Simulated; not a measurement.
Given this structure:

```
Fe Cl
1.0
     3.04299   -1.78672    0.00000
     0.00000    3.57345    0.00000
    -0.07171    0.00000    6.11390
Fe Cl
1 2
Direct
  0.00000 0.00000 0.50000
  0.33112 0.66556 0.72634
  0.66888 0.33444 0.27366
```

Q: Say what kind of structure these coordinates give.

A: Formula: FeCl2. Strictly the space group is C2/m (No. 12, within 0.01 Å). It is a distorted form of a primitive hexagonal structure, space group P-3m1 (No. 164) within 0.25 Å: cadmium iodide (CdI₂, 1T) type. With Z = 1, the cell contains 1 Fe, 2 Cl. Each Fe atom is coordinated by six Cl in an octahedral arrangement at 2.47 Å. Cl is surrounded by three Fe in a trigonal pyramidal arrangement at 2.47 Å. The bonds build FeCl2 layers parallel to (001).

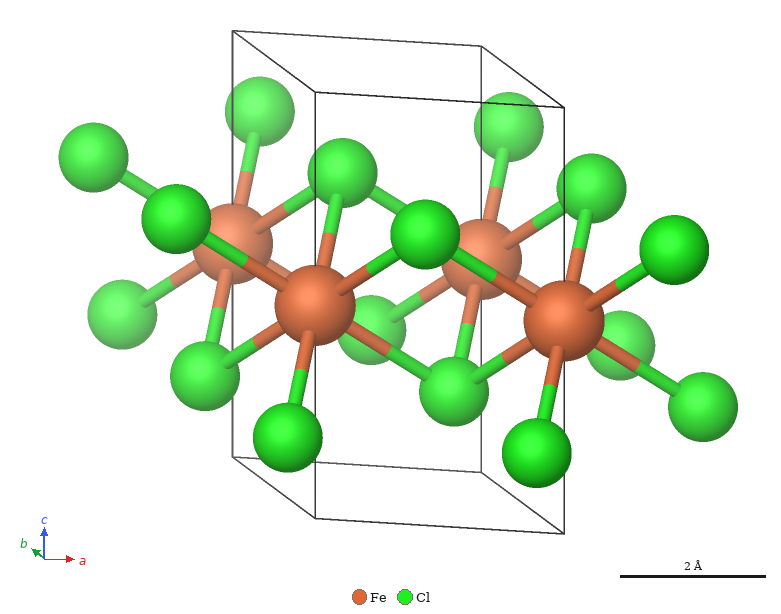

The image is a ball-and-stick drawing of a crystal, viewed slightly off an axis. The parallelepiped is the unit cell. Periodic images bonded to atoms of the box are shown as well. Colours: iron orange, chlorine green.

Provenance: a structure listed in the Materials Project. Earlier steps of the study may have refined or changed the cell and positions. It was set up as input for a calculation with the program.

The PBE cell relaxation behind this (3 atoms in its input) was stopped at its time limit after 4.8 min of wall time on 2 threads (processor not recorded). The program was a development build.
